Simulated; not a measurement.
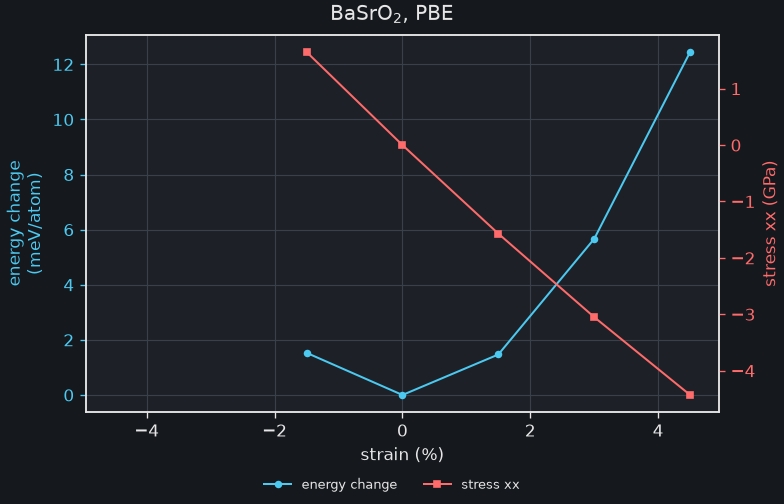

Plotted: energy change and stress xx against strain for BaSrO₂, space group P4/mmm (No. 123).

Cell as given: a = 3.822 Å, b = 3.822 Å, c = 5.399 Å, α = 90.00°, β = 90.00°, γ = 90.00°; 4 atoms.

Calculation: energy, stress and cell of a relaxed crystal along a series of strains, atoms and what the cell freedom names relaxed within the symmetry; stress is positive in compression; plane waves with PAW datasets, Γ-centred k mesh; energies extrapolated to zero smearing. Level: PBE, no spin polarisation.

```
       setting                              value
   wave cutoff                             420 eV
        k mesh                              8×8×6
   occupations                           Gaussian
smearing width                            0.02 eV
   strain kind                   uniaxial along a
  cell freedom  lengths b and c free, angles held
```

The points at strain −4.5 % and −3.0 % are left out of the plot. What values does the calculation give there?

| strain (%) | energy change (meV/atom) | stress xx (GPa) |
| --- | --- | --- |
| −4.5 | 14.34 | 5.23 |
| −3.0 | 6.24 | 3.40 |

Wall-clock times with 4 atoms in the input: PBE single point, 6.5 s; PBE cell relaxation (6 runs), 44 to 59 s each. They ran on one thread of Arm Neoverse V1. The times give a sense of scale, and aren't a controlled comparison. The hosts were shared, and the program was a development build.
